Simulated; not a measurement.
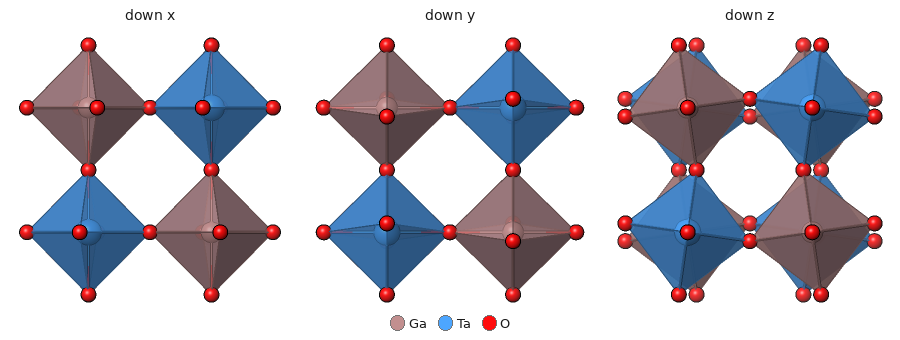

Blocks of 2 × 2 × 2 octahedra, seen down the three pseudocubic axes x, y and z (centre-to-centre directions). The cavity atoms are not drawn.

Sr₂TaGaO₆ (space group I4/m, No. 87). Coordinates: the end point of a relaxation (final pressure about 5 GPa) with the program, DFT, PAW plane waves, pbe.

> Which atoms centre the octahedra, which link them, and which fill the cavities?

Ga and Ta at the centres, O at the shared corners, Sr in the cavities: a perovskite-type framework of corner-sharing octahedra.

> How are the octahedra tilted about each axis, and what is the Glazer symbol?

About x: no tilt; about y: no tilt; about z: out of phase, 8.1°. Glazer symbol a⁰a⁰c⁻ (angles are the components of the best-fitting rigid rotation, averaged over the octahedra).

> What are the Ga–O–Ta angles?

Along x: 163.8°; along y: 163.8°; along z: 180.0°.

> How are Ga and Ta ordered over the octahedra?

Ga and Ta are ordered in the rock-salt pattern: every octahedron is linked to six of the other kind.

The run behind this (10 atoms in its input) took 44 s (wall time) on 2 threads of Arm Neoverse V2. The command was `dft run input.yaml --threads 2 --pin off --max-ram 3584MiB --backend cpu --events-out ev --progress --plain --runs-dir out`. The host was shared with other jobs. The program was a development build.
